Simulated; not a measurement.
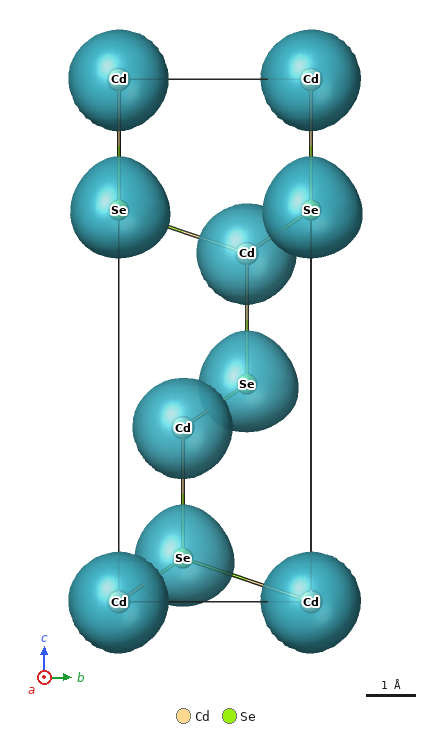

Figure. CdSe. Isosurface of the valence electron density at 0.5 e/Å³ (cyan), seen along the a axis. Sticks mark near contacts.

Space group R3m; a cell that goes back to a database of computed crystals (as listed there, or changed since), not necessarily the ambient phase; computed pressure about −5 GPa in this cell.

All numbers below come from DFT PBEsol, scalar-relativistic, plane waves, PAW.

The density is the valence pseudo-density of a PAW calculation; it isn't the true density close to the nuclei.

The calculation's input:

```
crystal:
  lattice:
    - [0.0, 3.2386725226, 3.2386725226]
    - [3.2386725226, 0.0, 3.2386725226]
    - [3.153603391, 3.153603391, 0.0850691316]
  atoms:
    - { symbol: Cd, position: [0.0, 0.0, 0.0] }
    - { symbol: Se, position: [0.75, 0.75, 0.75] }
basis:
  ecutwfc: 420
kpoints:
  mp_grid: { grid: [10, 10, 10] }
hamiltonian:
  xc: pbesol
scf:
  occupations: { method: gaussian, width: 0.05 }
output:
  forces: true
  stress: true
  eigenvalues: true
  write_density: true
  write_potential: true
  elf: true
  volumetric_format: npy
```

Run with:

```sh
dft run input.yaml --threads 1 --pin off --max-ram 2048MiB --backend cpu --events-out ev --progress --plain --runs-dir out
```

Below, planes, directions and counts refer to the conventional cell (a = 4.58 Å, b = 4.58 Å, c = 10.78 Å, α = 90.00°, β = 90.00°, γ = 120.00°).

What does this surface tell about the bonding?

At this value the density breaks into separate islands; it holds about 85 % of the electrons treated as valence (semicore included). It bridges none of the near contacts. It is pinched off along the shortest Cd–Se (2.69 Å) and Cd–Se (2.79 Å) contacts. On the grid the lowest density along these lines, outside the cores, is 0.34 e/Å³ (Cd–Se, 2.69 Å) and 0.29 e/Å³ (Cd–Se, 2.79 Å).

Metal or insulator at this level of theory?

It is gapped, with a Kohn–Sham gap of 0.27 eV on the k-point mesh, an upper bound to the gap of this method.

Time and hardware: the PBEsol single point behind this (2 atoms in its input) needed 18 s of wall time on one thread of Arm Neoverse V2, with a peak memory of 0.43 GiB. The host was shared, so the time is rough. The program was a development build.
